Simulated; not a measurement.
**Mo4P9: single-point calculation (part 1 of 2)**

- system: Mo4P9 (slab, 26 atoms in the cell)
- method: DFT PBE, scalar-relativistic, plane waves, PAW, no spin polarisation

The structure derives from a Materials Project entry. It belongs to a series of runs on one base structure; here: repeats removed: -2.

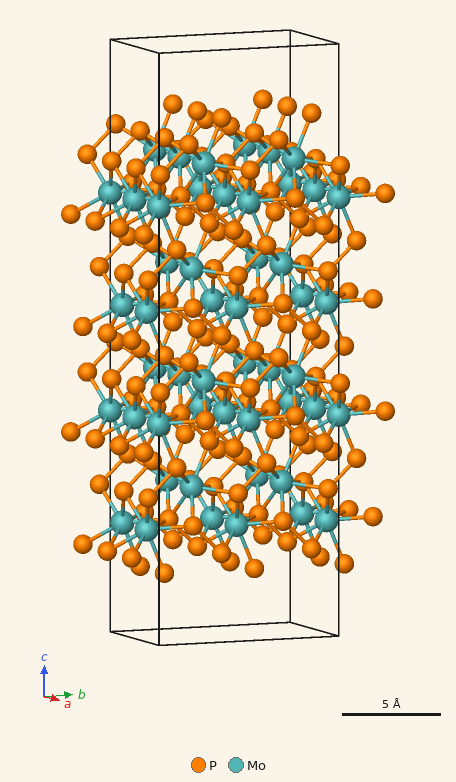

**Figure 1.** The structure (ball-and-stick view of the 2 × 2 repeat of the cell, with the vacuum cut short, seen slightly off an axis; bonded neighbours outside the cell are drawn too). An atom can appear more than once, as a periodic image. Near neighbours in the periodic cell (some may lie outside the picture): P has 1 Mo at 2.50 Å; P has 2 Mo at 2.50 Å and 1 P at 2.17 Å; Mo has 7 P at 2.49 to 2.50 Å; P has 4 Mo at 2.49 Å and 1 P at 2.17 Å; P has 3 Mo at 2.50 Å and 1 P at 2.17 Å.

Input file
```yaml
crystal:
  lattice:
    - [3.1614892003, 0.0, 0.0]
    - [0.0, 5.0074478288, 0.0]
    - [0.0, 0.0, 38.530178896]
  atoms:
    - { symbol: P, position: [0.5, 0.1966068562, 0.194652613] }
    - { symbol: P, position: [0.0, 0.6966068562, 0.2226992471] }
    - { symbol: Mo, position: [0.5, 0.9983799545, 0.2543164921] }
    - { symbol: P, position: [0.0, 0.3800141993, 0.2612877794] }
    - { symbol: P, position: [0.0, 0.8800141993, 0.3017261157] }
    - { symbol: Mo, position: [0.5, 0.4983799545, 0.3086974029] }
    - { symbol: P, position: [0.0, 0.1966068562, 0.340314648] }
    - { symbol: P, position: [0.5, 0.6966068562, 0.3683612821] }
    - { symbol: Mo, position: [0.0, 0.9983799545, 0.3999785271] }
    - { symbol: P, position: [0.5, 0.3800141993, 0.4069498144] }
    - { symbol: P, position: [0.5, 0.8800141993, 0.4473881506] }
    - { symbol: Mo, position: [0.0, 0.4983799545, 0.4543594379] }
    - { symbol: P, position: [0.5, 0.1966068562, 0.485976683] }
    - { symbol: P, position: [0.0, 0.6966068562, 0.514023317] }
    - { symbol: Mo, position: [0.5, 0.9983799545, 0.5456405621] }
    - { symbol: P, position: [0.0, 0.3800141993, 0.5526118494] }
    - { symbol: P, position: [0.0, 0.8800141993, 0.5930501856] }
    - { symbol: Mo, position: [0.5, 0.4983799545, 0.6000214729] }
    - { symbol: P, position: [0.0, 0.1966068562, 0.6316387179] }
    - { symbol: P, position: [0.5, 0.6966068562, 0.659685352] }
    - { symbol: Mo, position: [0.0, 0.9983799545, 0.6913025971] }
    - { symbol: P, position: [0.5, 0.3800141993, 0.6982738843] }
    - { symbol: P, position: [0.5, 0.8800141993, 0.7387122206] }
    - { symbol: Mo, position: [0.0, 0.4983799545, 0.7456835079] }
    - { symbol: P, position: [0.5, 0.1966068562, 0.7773007529] }
    - { symbol: P, position: [0.0, 0.6966068562, 0.805347387] }
basis:
  ecutwfc: 420
kpoints:
  mp_grid: { grid: [11, 7, 1] }
hamiltonian:
  xc: pbe
scf:
  occupations: { method: gaussian, width: 0.1 }
output:
  forces: true
  stress: true
  eigenvalues: true
  write_density: true
  write_potential: true
  elf: true
  volumetric_format: npy
efield:
  axis: 3
  dipole_correction: true
  ramp_width: 0.04
```

Run as:
```bash
dft run input.yaml --threads 1 --pin off --max-ram 2560MiB --backend cpu --events-out ev --progress --plain --runs-dir out
```

Log
```
Engine: dft, aarch64-unknown-linux-gnu
Pseudopotentials: kind: paw
Pseudopotential: P, paw, valence charge 5, recommended cutoff 420 eV (normal), P.paw
Pseudopotential: Mo, paw, valence charge 14, recommended cutoff 420 eV (normal), Mo.paw
Functional definition: PBE
  parameter kappa = 0.804
  parameter beta = 0.06672455060314922
  exchange = pbe_x(kappa = kappa, mu = beta*pi^2/3)
  correlation = pbe_c(beta = beta)
Crystal: 26 atoms, lattice volume = 609.971 Å³
Basis set: ecut = 420 eV, 11959 PW (Γ), exchange–correlation on 48×72×540 points (8 copies of the dense FFT grid, shifted against one another)
Bands: 127, of which v1, the nominal top of the filled ones, is band 101 counted from 1 (100 counted from 0)
Symmetry: 2 space group operations
k-points: 24 of 77 (time reversal used)
Non-local potential: P, projectors of the file, l = 0: 2, l = 1: 2, l = 2: 2
Non-local potential: Mo, projectors of the file, l = 0: 3, l = 1: 2, l = 2: 2, l = 3: 1
PAW form: soft (Blöchl's): semilocal exchange-correlation on the pseudo side does not see the compensation charge
PAW one-centre angular grid: P, 110 points (default); XC on 64 Gauss nodes
PAW one-centre angular grid: Mo, 590 points (default); XC on 64 Gauss nodes
Initial density: superposition of atomic densities (neutral atoms: chi_scale 0, normalization atom), corrected by the library's trained network
Initial wavefunctions: pseudopotential atomic-orbital guess
Functional: x = pbe(κ = 0.804, μ = 0.2195149727645171), c = pbe(β = 0.06672455060314922)
SCF iter   1: F=—  HF=-53259.465724 eV  |F-HF|=—  |Δ(HF+E_count)|=         —  Δρ=6.20e-3  dr2=2.22e0  ethr=1.77e-3  p=0.000 e·Å  D=1.45e-13 V/Å  ΔV_dip=-0.00 eV  dr2_dipole=5.05e-8  V_vac-E_F(+/−)=5.62/5.62 eV  ⟨swp⟩=8.7  Hψ=16880  notcnv=0  defer=6
efield: sawtooth ramp at fractional position 0.9800 (placed from the atoms, in the widest stretch of the axis that holds none; the zero of the levels goes with the place), width 0.0400; the density the first Hamiltonian is built on has a dipole p = 0.000 e·Å; the dipole correction subtracts the counter field D = 1.45e-13 V/Å, which shifts the + side's vacuum level by -0.00 eV against the − side's; the planar-averaged density in the ramp window peaks in size at 4.9e-5 e/Å³
preconditioner: auto → LDOS  [metal: Δε(μ)=0.033 eV  Ē_g=7.251 eV  σ=0.100 eV  W_gap=0.18  n_scr=98 (ndim 8)  ℏωp=17.7 eV  f_vac=0.324  D(μ)=5.40/eV (n_scr^D=20)  β→1.0]
SCF iter   2: F=—  HF=-53259.465986 eV  |F-HF|=—  |Δ(HF+E_count)|=   2.62e-4  Δρ=4.02e-3  dr2=7.23e-1  ethr=1.10e-3  p=0.000 e·Å  D=8.50e-7 V/Å  ΔV_dip=-0.00 eV  dr2_dipole=4.33e-8  V_vac-E_F(+/−)=5.49/5.49 eV  ⟨swp⟩=1.6  Hψ=3585  notcnv=0  defer=243
SCF iter   3: F=—  HF=-53259.427329 eV  |F-HF|=—  |Δ(HF+E_count)|=   3.87e-2  Δρ=1.30e-3  dr2=4.28e-2  ethr=3.58e-4  p=-0.000 e·Å  D=-1.34e-6 V/Å  ΔV_dip=0.00 eV  dr2_dipole=1.90e-8  V_vac-E_F(+/−)=5.56/5.56 eV  ⟨swp⟩=2.0  Hψ=3456  notcnv=0  defer=311
SCF iter   4: F=—  HF=-53259.424143 eV  |F-HF|=—  |Δ(HF+E_count)|=   3.19e-3  Δρ=2.74e-4  dr2=7.70e-4  ethr=2.12e-5  p=-0.000 e·Å  D=-7.18e-7 V/Å  ΔV_dip=0.00 eV  dr2_dipole=3.68e-9  V_vac-E_F(+/−)=5.56/5.56 eV  ⟨swp⟩=2.5  Hψ=3974  notcnv=0  defer=311
SCF iter   5: F=—  HF=-53259.424177 eV  |F-HF|=—  |Δ(HF+E_count)|=   3.40e-5  Δρ=1.20e-4  dr2=2.09e-4  ethr=3.81e-7  p=-0.000 e·Å  D=-1.45e-7 V/Å  ΔV_dip=0.00 eV  dr2_dipole=4.53e-10  V_vac-E_F(+/−)=5.56/5.56 eV  ⟨swp⟩=3.5  Hψ=5616  notcnv=0  defer=311
SCF iter   6: F=—  HF=-53259.424174 eV  |F-HF|=—  |Δ(HF+E_count)|=   3.22e-6  Δρ=3.30e-5  dr2=5.88e-6  ethr=1.03e-7  p=-0.000 e·Å  D=-1.19e-7 V/Å  ΔV_dip=0.00 eV  dr2_dipole=4.14e-11  V_vac-E_F(+/−)=5.56/5.56 eV  ⟨swp⟩=2.1  Hψ=3771  notcnv=0  defer=311
SCF iter   7: F=—  HF=-53259.424361 eV  |F-HF|=—  |Δ(HF+E_count)|=   1.87e-4  Δρ=1.19e-5  dr2=1.63e-6  ethr=2.91e-9  p=-0.000 e·Å  D=-4.16e-8 V/Å  ΔV_dip=0.00 eV  dr2_dipole=2.43e-13  V_vac-E_F(+/−)=5.56/5.56 eV  ⟨swp⟩=2.7  Hψ=6044  notcnv=0  defer=35
SCF iter   8: F=—  HF=-53259.424361 eV  |F-HF|=—  |Δ(HF+E_count)|=   2.66e-7  Δρ=3.96e-6  dr2=1.89e-7  ethr=8.08e-10  p=-0.000 e·Å  D=-9.30e-9 V/Å  ΔV_dip=0.00 eV  dr2_dipole=1.68e-12  V_vac-E_F(+/−)=5.56/5.56 eV  ⟨swp⟩=2.4  Hψ=4439  notcnv=0  defer=35
SCF iter   9: F=-53259.424361 eV  HF=-53259.424361 eV  |F-HF|=3.68e-8  |Δ(HF+E_count)|=   8.31e-8  Δρ=1.62e-6  dr2=1.62e-8  ethr=4.95e-11  p=-0.000 e·Å  D=-1.55e-10 V/Å  ΔV_dip=0.00 eV  dr2_dipole=6.34e-12  V_vac-E_F(+/−)=5.56/5.56 eV  ⟨swp⟩=20.1  Hψ=28188  notcnv=0
SCF 1 converged in 9 iterations: F = -53259.424361 eV  dr2 = 1.62e-8
  greatest PAW one-centre occupation: 0.998 electrons in one spin orbital (limit 2), on the Mo atom at site 23 (counted from 0), in its partial waves of l = 0
```

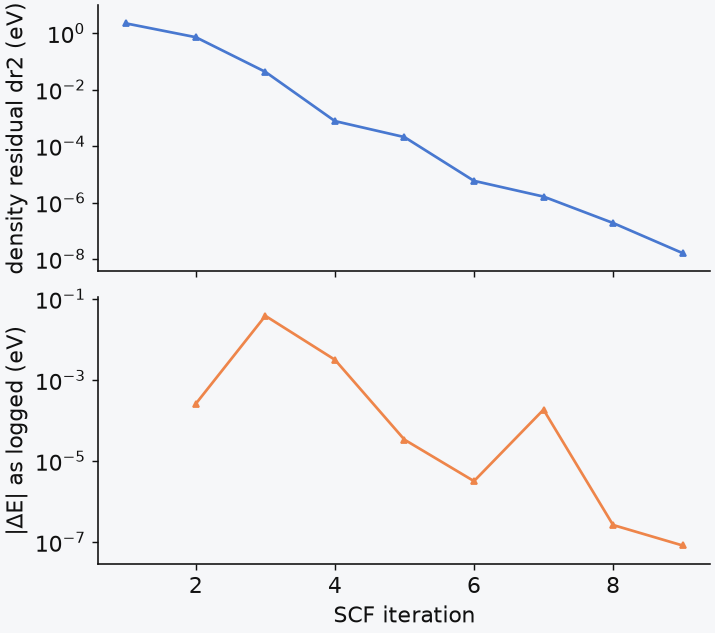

**Figure 2.** Convergence of the self-consistent field: density residual dr2 and size of the energy change against the SCF iteration. The residual falls at every step.

```
SCF converged after 9 iterations
Free energy (F): -53259.424361 eV
Harris-Foulkes:  -53259.424361 eV  (|F-HF|=3.68e-8)
Internal energy: -53259.395295 eV  (E = F + TS)
E sigma→0 (E₀):  -53259.409828 eV
Entropy (-TS):   -0.029066 eV (-1.118 meV/atom)
Fermi energy:    6.820262 eV
Dipole field:    D = -0.000002 V/Å  (p = -0.000007 e·Å, saw-weighted, corrected)
Work function:   Φ+ = 5.5642 eV   Φ− = 5.5642 eV
Levels:          The Fermi level and band energies are counted from a zero that moves with the ramp; work functions are not
--- Per-component energies (eV) ---
  E_band       = -1993.968297
  E_kinetic    = 4821.843097
  E_local      = -236719.645090  (includes V_loc(G=0)·N_el)
  E_nonlocal   = 1742.542036
  E_hartree    = 116195.807486
  E_xc         = -2587.349818
  E_vxc        = -2943.893805  (∫ρ·V_xc dr)
  E_paw        = -35857.648495  (= ΣΔE_a)
  E_vpaw       = -1286.458654  (= ΣTr[D̂ρ^β])
  E_aug_tail   = 0.000448  (compensation charges beyond the density's cutoff)
  E_efield     = 0.000000  (sawtooth field / dipole correction)
  E_vefield    = 0.000000  (∫n·V_field dr)
  E_ewald      = 99145.055041
  E_smearing   = -0.029066  (= −TS)
  E_closure    = 0.000000  (closes the sum)
  Σ components = -53259.424361   (vs F -53259.424361, Δ=0.00e0)
--- Forces (eV/Å), atoms counted from 1 ---
  atom   1  P     -0.00000000    -0.11865971     0.99729816
  atom   2  P     -0.00000000    -0.35858524    -0.58328389
  atom   3  Mo     0.00000000     0.47588323    -0.34264602
  atom   4  P      0.00000000     0.38047122    -0.34056677
  atom   5  P      0.00000000    -0.35841042     0.06564694
  atom   6  Mo     0.00000000    -0.01206399     0.21771832
  atom   7  P     -0.00000000     0.01505694    -0.03442696
  atom   8  P     -0.00000000    -0.03610629     0.00760653
  atom   9  Mo     0.00000000     0.01662562     0.01762027
  atom  10  P      0.00000000     0.00553975    -0.04839636
  atom  11  P      0.00000000    -0.02337067     0.00612906
  atom  12  Mo     0.00000000     0.01176860     0.03794531
  atom  13  P     -0.00000000     0.00184109     0.00427557
  atom  14  P     -0.00000000     0.00184069    -0.00427587
  atom  15  Mo     0.00000000     0.01176852    -0.03794446
  atom  16  P      0.00000000    -0.02337054    -0.00612877
  atom  17  P      0.00000000     0.00553984     0.04839548
  atom  18  Mo     0.00000000     0.01662525    -0.01761917
  atom  19  P     -0.00000000    -0.03610620    -0.00760689
  atom  20  P     -0.00000000     0.01505709     0.03442700
  atom  21  Mo     0.00000000    -0.01206407    -0.21771931
  atom  22  P      0.00000000    -0.35841034    -0.06564650
  atom  23  P      0.00000000     0.38047120     0.34056699
  atom  24  Mo     0.00000000     0.47588310     0.34264536
  atom  25  P     -0.00000000    -0.35858527     0.58328392
  atom  26  P     -0.00000000    -0.11865963    -0.99729806
  max |Σ_I F_I| component: 2.02e-5 eV/Å
--- Stress (GPa, compression-positive) ---
       -0.943016       0.000000      -0.000000
        0.000000      -1.371590       0.000000
       -0.000000       0.000000      -0.542943
  P = ⅓ Tr σ = -0.9525 GPa (-9.525 kbar)
--- Band table (eV; the first three rows and the last of 24) ---
```

Time and hardware: the PBE single point behind this (26 atoms in its input) took 6.7 min of wall time on one thread of Arm Neoverse V1, with a peak memory of 1.6 GiB. The host was shared, and the program was a development build.
